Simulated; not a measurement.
Run report: TaO2F, single-point calculation

The run: single-point calculation of TaO2F (P4/mmm, 4 atoms in the cell). Method and program: DFT, LDA, plane waves, PAW, no spin polarisation.

The structure derives from a Materials Project entry. Figures and captions count atoms from 1; the log counts them from 0 in places.

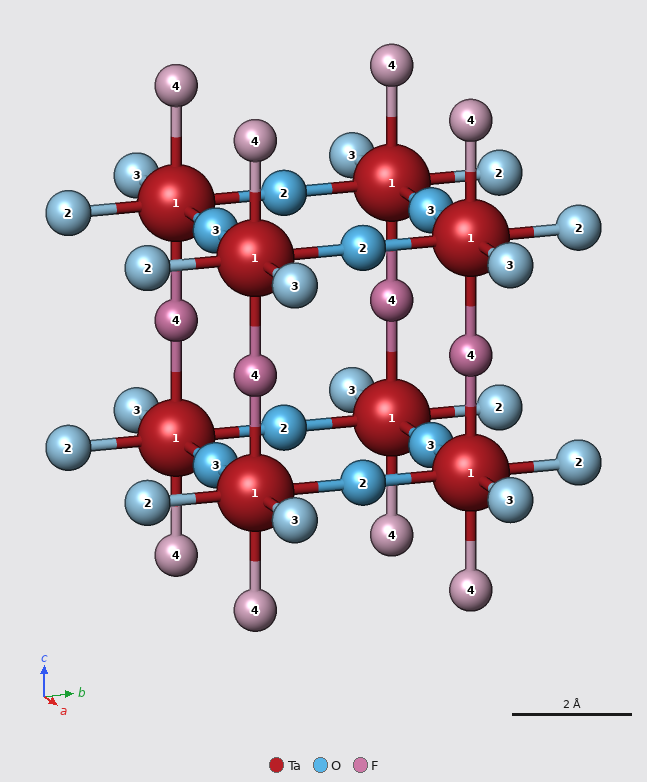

**Figure 1.** The structure (ball-and-stick view of the cell of the calculation, seen slightly off an axis; neighbours outside the cell are drawn fainter; atoms are numbered from 1 in the order of the input). Near neighbours in the crystal (not all of them lie inside the picture): Ta has 2 F at 2.05 Å and 4 O at 1.94 Å; O has 2 Ta at 1.94 Å; F has 2 Ta at 2.05 Å.

**Results in brief**

```csv
quantity,value
outcome,converged
space group (tolerance 0.01 Å),P4/mmm (123)
electrons treated,32
free energy,−11590.1579 eV
Fermi energy,5.552 eV
gap on the k-point mesh,1.42 eV
pressure,−8.24 GPa
largest force (length of the vector),under 0.001 eV/Å
hardware,"4 threads of an Arm (aarch64) CPU, shared host"
wall time,1.1 s (CPU time 3.5 s)
peak memory,0.42 GiB
```

**Remarks**

Settings chosen away from the usual ones: basis.ecutwfc set to 350 eV (from 420); basis.xc_grid set to 3; hamiltonian.xc set to lda (from pbe). These settings are looser than, or depart from, a standard set-up, so the numbers are not reference values for this system. The program warns: the cutoff is below the recommended one. Spin–orbit coupling is left out, which matters for Ta.

**Input**
```yaml
crystal:
  lattice:
    - [3.8832103961, 0.0, 0.0]
    - [0.0, 3.8832103961, 0.0]
    - [0.0, 0.0, 4.1078363244]
  atoms:
    - { symbol: Ta, position: [0.0, 0.0, 0.0] }
    - { symbol: O, position: [0.0, 0.5, 0.0] }
    - { symbol: O, position: [0.5, 0.0, 0.0] }
    - { symbol: F, position: [0.0, 0.0, 0.5] }
basis:
  ecutwfc: "350 eV"
  xc_grid: 3
kpoints:
  mp_grid: { grid: [8, 8, 8] }
hamiltonian:
  xc: lda
scf:
  occupations: { method: gaussian, width: 0.02 }
output:
  forces: true
  eigenvalues: true
  stress: true
```

Run as:
```bash
dft run input.yaml --threads 4 --pin off --max-ram 9216MiB --backend cpu --events-out ev --progress --plain --runs-dir out
```

**The program's output**
```
Warning: basis.ecutwfc = 350 eV is below the records' recommended 420 eV, and the density's cutoff is lower with it unless basis.ecutrho_ratio is high enough to keep the records' density cutoff: compare with a run at a higher cutoff
Engine: dft, aarch64-unknown-linux-gnu
Pseudopotentials: kind: paw
Pseudopotential: Ta, paw, valence charge 13, recommended cutoff 420 eV (normal), Ta.paw
Pseudopotential: O, paw, valence charge 6, recommended cutoff 420 eV (normal), O.paw
Pseudopotential: F, paw, valence charge 7, recommended cutoff 420 eV (normal), F.paw
Functional definition: SPW92
  exchange = slater_x
  correlation = pw_c
Crystal: 4 atoms, lattice volume = 61.943 Å³
Basis set: ecut = 350 eV, 929 PW (Γ), exchange–correlation on 72×72×81 points (27 copies of the dense FFT grid, shifted against one another)
Bands: 20, of which v1, the nominal top of the filled ones, is band 16 counted from 1 (15 counted from 0)
Symmetry: 16 space group operations
Space group: P4/mmm (ITA 123), of the structure as read, at distance tolerance 4.0e-5 Å
k-points: 75 of 512
Non-local potential: Ta, projectors of the file, l = 0: 3, l = 1: 2, l = 2: 2, l = 3: 1
Non-local potential: O, projectors of the file, l = 0: 2, l = 1: 2, l = 2: 1
Non-local potential: F, projectors of the file, l = 0: 2, l = 1: 2, l = 2: 1
PAW form: soft (Blöchl's): semilocal exchange-correlation on the pseudo side does not see the compensation charge
PAW frozen core: Ta, regenerated for the run's functional, and the local potential with it (the file was generated under x = pbe(κ = 0.804, μ = 0.2195149727645171), c = pbe(β = 0.06672455060314922))
PAW frozen core: O, regenerated for the run's functional, and the local potential with it (the file was generated under x = pbe(κ = 0.804, μ = 0.2195149727645171), c = pbe(β = 0.06672455060314922))
PAW frozen core: F, regenerated for the run's functional, and the local potential with it (the file was generated under x = pbe(κ = 0.804, μ = 0.2195149727645171), c = pbe(β = 0.06672455060314922))
PAW one-centre angular grid: Ta, 590 points (default); XC on 64 Gauss nodes
PAW one-centre angular grid: O, 110 points (default); XC on 64 Gauss nodes
PAW one-centre angular grid: F, 110 points (default); XC on 64 Gauss nodes
Initial density: superposition of atomic densities (neutral atoms: chi_scale 0, normalization atom), corrected by the library's trained network
Initial wavefunctions: pseudopotential atomic-orbital guess
Functional: x = slater, c = lda
SCF iter   1: F=—  HF=-11590.206767 eV  |F-HF|=—  |Δ(HF+E_count)|=         —  Δρ=2.11e-2  dr2=2.07e-1  ethr=1.77e-3  ⟨swp⟩=6.1  Hψ=7399  notcnv=0
preconditioner: auto → Resta (q_TF=auto, 2.444 Å⁻¹)  ε∞=4.7  [insulator: Δε(μ)=1.124 eV  Ē_g=11.970 eV  σ=0.020 eV  W_gap=1.00  n_scr=18 (ndim 8)  ℏωp=23.1 eV  f_vac=0.231  D(μ)=0.00/eV (n_scr^D=0)  ε∞_Penn≈4.7]
SCF iter   2: F=—  HF=-11590.162581 eV  |F-HF|=—  |Δ(HF+E_count)|=   4.42e-2  Δρ=6.76e-3  dr2=2.34e-2  ethr=6.46e-4  ⟨swp⟩=2.1  Hψ=3039  notcnv=0
SCF iter   3: F=—  HF=-11590.157877 eV  |F-HF|=—  |Δ(HF+E_count)|=   4.70e-3  Δρ=1.97e-3  dr2=1.92e-3  ethr=7.32e-5  ⟨swp⟩=2.0  Hψ=2492  notcnv=0
SCF iter   4: F=—  HF=-11590.157863 eV  |F-HF|=—  |Δ(HF+E_count)|=   1.40e-5  Δρ=9.10e-4  dr2=4.21e-4  ethr=6.00e-6  ⟨swp⟩=2.6  Hψ=2777  notcnv=0
SCF iter   5: F=—  HF=-11590.157856 eV  |F-HF|=—  |Δ(HF+E_count)|=   6.66e-6  Δρ=2.38e-4  dr2=5.23e-5  ethr=1.31e-6  ⟨swp⟩=2.0  Hψ=2133  notcnv=0
SCF iter   6: F=—  HF=-11590.157895 eV  |F-HF|=—  |Δ(HF+E_count)|=   3.88e-5  Δρ=7.63e-5  dr2=5.68e-6  ethr=1.63e-7  ⟨swp⟩=2.4  Hψ=2447  notcnv=0
SCF iter   7: F=—  HF=-11590.157899 eV  |F-HF|=—  |Δ(HF+E_count)|=   4.28e-6  Δρ=2.16e-5  dr2=3.50e-7  ethr=1.78e-8  ⟨swp⟩=2.4  Hψ=2420  notcnv=0
SCF iter   8: F=-11590.157900 eV  HF=-11590.157900 eV  |F-HF|=1.54e-8  |Δ(HF+E_count)|=   2.65e-7  Δρ=4.80e-6  dr2=1.92e-8  ethr=3.13e-10  ⟨swp⟩=5.3  Hψ=5640  notcnv=0
SCF 1 converged in 8 iterations: F = -11590.157900 eV  dr2 = 1.92e-8
  greatest PAW one-centre occupation: 1.000 electrons in one spin orbital (limit 2), on the Ta atom at site 0 (counted from 0), in its partial waves of l = 0
```

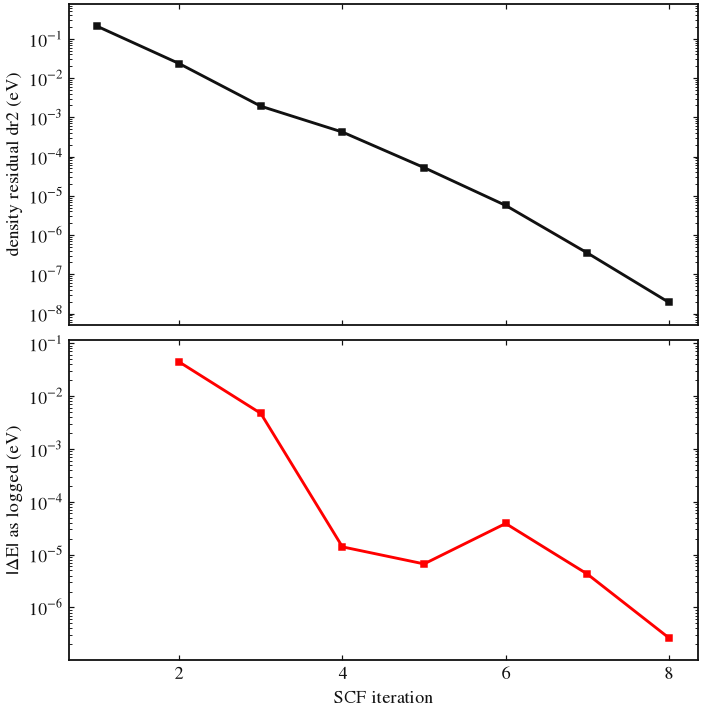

**Figure 2.** Convergence of the self-consistent field: density residual dr2 and size of the energy change against the SCF iteration. The residual falls at every step.

```
SCF converged after 8 iterations
Free energy (F): -11590.157900 eV
Harris-Foulkes:  -11590.157900 eV  (|F-HF|=1.54e-8)
Internal energy: -11590.157900 eV  (E = F + TS)
E sigma→0 (E₀):  -11590.157900 eV
Fermi energy:    5.551673 eV
--- Per-component energies (eV) ---
  E_band       = -378.379002
  E_kinetic    = 915.395971
  E_local      = -2840.955503  (includes V_loc(G=0)·N_el)
  E_nonlocal   = 191.460793
  E_hartree    = 1050.339791
  E_xc         = -436.734068
  E_vxc        = -487.471155  (∫ρ·V_xc dr)
  E_paw        = -8629.534757  (= ΣΔE_a)
  E_vpaw       = -257.497955  (= ΣTr[D̂ρ^β])
  E_aug_tail   = 0.010936  (compensation charges beyond the density's cutoff)
  E_ewald      = -1840.707061
  E_core_change = 0.565997  (= ΣΔE_core)
  E_smearing   = -0.000000  (= −TS)
  E_closure    = -0.000000  (closes the sum)
  Σ components = -11590.157900   (vs F -11590.157900, Δ=0.00e0)
--- Forces (eV/Å), atoms counted from 1 ---
  atom   1  Ta    -0.00000000     0.00000000     0.00000000
  atom   2  O      0.00000000     0.00000000     0.00000000
  atom   3  O      0.00000000     0.00000000     0.00000000
  atom   4  F     -0.00000000    -0.00000000     0.00000000
  max |Σ_I F_I| component: 9.42e-30 eV/Å
--- Stress (GPa, compression-positive) ---
       -8.227502       0.000000       0.000000
        0.000000      -8.227502       0.000000
        0.000000       0.000000      -8.273193
  P = ⅓ Tr σ = -8.2427 GPa (-82.427 kbar)
--- Band table (eV; the first three rows and the last of 75) ---
  k-point 0: bands = ["-63.6311", "-30.3772", "-30.0338", "-30.0338", "-19.2698", "-12.7355", "-12.2368", "-1.4171", "-0.3174", "-0.3174", "2.5955", "2.5955", "2.7604", "3.4866", "3.8809", "3.8809", "6.2636", "6.2636", "6.6487", "8.3466"]
  k-point 1: bands = ["-63.6310", "-30.3962", "-30.0335", "-30.0335", "-19.1762", "-12.7341", "-12.2351", "-1.7931", "-0.3813", "-0.3813", "2.5748", "2.5748", "2.6400", "3.4509", "3.8893", "3.8893", "6.4515", "6.4515", "6.6551", "8.8865"]
  k-point 2: bands = ["-63.6308", "-30.4417", "-30.0327", "-30.0327", "-18.9451", "-12.7313", "-12.2309", "-2.6282", "-0.5356", "-0.5356", "2.4038", "2.5357", "2.5357", "3.3756", "3.8924", "3.8924", "6.6704", "6.8970", "6.8970", "10.1026"]
  k-point 74: bands = ["-63.6296", "-30.4943", "-30.1342", "-30.1342", "-18.5862", "-10.9540", "-10.9540", "-3.6478", "-1.4610", "-1.4246", "-1.4246", "-1.3042", "-0.0768", "2.5975", "2.5975", "4.8400", "10.1030", "10.1030", "11.2965", "12.9164"]
```
